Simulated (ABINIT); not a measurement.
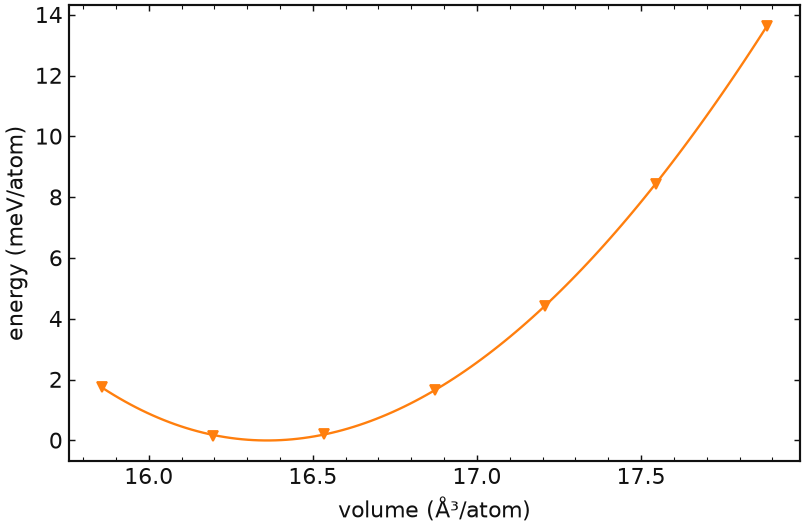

The plot gives the computed energy against volume.

Method: plane-wave DFT, no spin polarisation; energies at scaled volumes of the given cell, shape and fractions fixed, counted from the fit's minimum, third-order Birch-Murnaghan fit (ABINIT 10.8.3). Level: WC.

Q: For which of these solids was it computed?
A. WC, P-6m2 (No. 187)
B. LiCl, Fm-3m (No. 225)
C. NbB₂, P6/mmm (No. 191)

A: B, LiCl: energy from 0.15 meV/atom to 13.63 meV/atom, V0 16.36 Å³/atom, B0 34.6 GPa. The others give: NbB₂, energy from 0.29 meV/atom to 40.75 meV/atom, V0 9.14 Å³/atom, B0 300 GPa; WC, energy from 0.04 meV/atom to 51.29 meV/atom, V0 10.37 Å³/atom, B0 408 GPa.

For LiCl, limits of the calculation: pressures at fixed basis lie under the slope of the energies.

For NbB₂, limits of the calculation: pressures at fixed basis lie under the slope of the energies; the cutoff is too low for a sound stress, which is left out; the atomic fractions, and in a volume scan the shape, are frozen while scaling, which makes layered, chain and framework solids too stiff.

For WC, limits of the calculation: pressures at fixed basis lie under the slope of the energies; the atomic fractions, and in a volume scan the shape, are frozen while scaling, which makes layered, chain and framework solids too stiff.

Timing: 3 timed runs behind this (WC equation of state; inputs of 2 to 3 atoms) needed 58 s to 1.9 min of wall time each, on one thread of Arm Neoverse V1 or Arm Neoverse V2. Launch command: `abinit run.abi > log 2>&1`. The hosts were shared with other jobs, which can slow a run.
